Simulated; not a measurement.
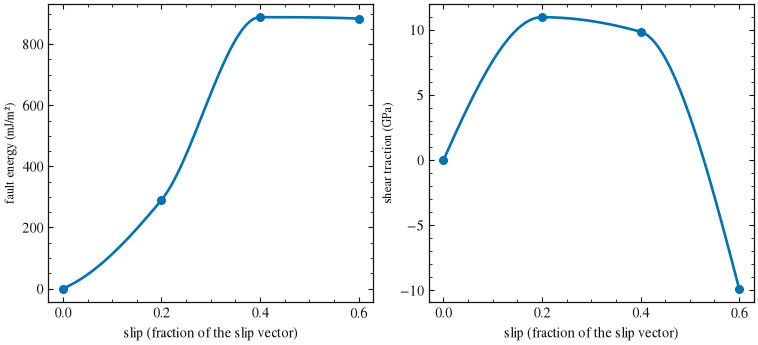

The plot gives the computed fault energy and shear traction against slip for P, space group P4/mmm (No. 123).

Structure:
```yaml
crystal:
  lattice:
    - [-2.43474, 0.00000, -0.00524]
    - [0.00000, -2.43463, 0.00000]
    - [-0.01980, 0.00000, 9.58590]
  atoms:
    - { symbol: P, position: [0.00000, 0.00000, 0.62500] }
    - { symbol: P, position: [0.00000, 0.00000, 0.12500] }
    - { symbol: P, position: [0.00000, 0.00000, 0.87500] }
    - { symbol: P, position: [0.00000, 0.00000, 0.37500] }
```

Calculation: rigid slide of a crystal across a plane by tilting cell vector c, one fault a cell, unrelaxed, by plane-wave density functional theory with PAW datasets, free energies less that of the undisturbed cell; scalar-relativistic. Level: PBEsol, no spin polarisation.

wave cutoff 420 eV; k mesh 24×24×6; occupations Gaussian; smearing width 0.15 eV; k shift (0, 0, 0) (mesh steps); start relaxed; height of the cut 0 (fraction of cell vector c); slip vector (1, 0) (multiples of cell vectors a and b).

> How high is the barrier to slip, and is there a metastable fault?

The highest fault energy among the points, a lower bound to the barrier to rigid slip along this vector, is 888 mJ/m² at slip 0.4; no local minimum, hence no metastable fault, shows among the points.

> How does the shear traction vary with slip?

It goes from −0.01 GPa at slip 0.0 to −9.86 GPa at 0.6, not monotonically, with a high of 10.97 GPa at 0.2.

Run times: 4 of the runs behind this (PBEsol single point; inputs of 4 atoms) took 25 to 32 s of wall time each, on 2 threads of Intel Xeon Platinum 8259CL (Skylake/Cascade Lake). Launch command: `dft run input.yaml --threads 2 --pin off --max-ram 5120MiB --backend cpu --events-out ev --progress --plain --runs-dir out`. The hosts were shared, so the times are rough. The program was a development build.
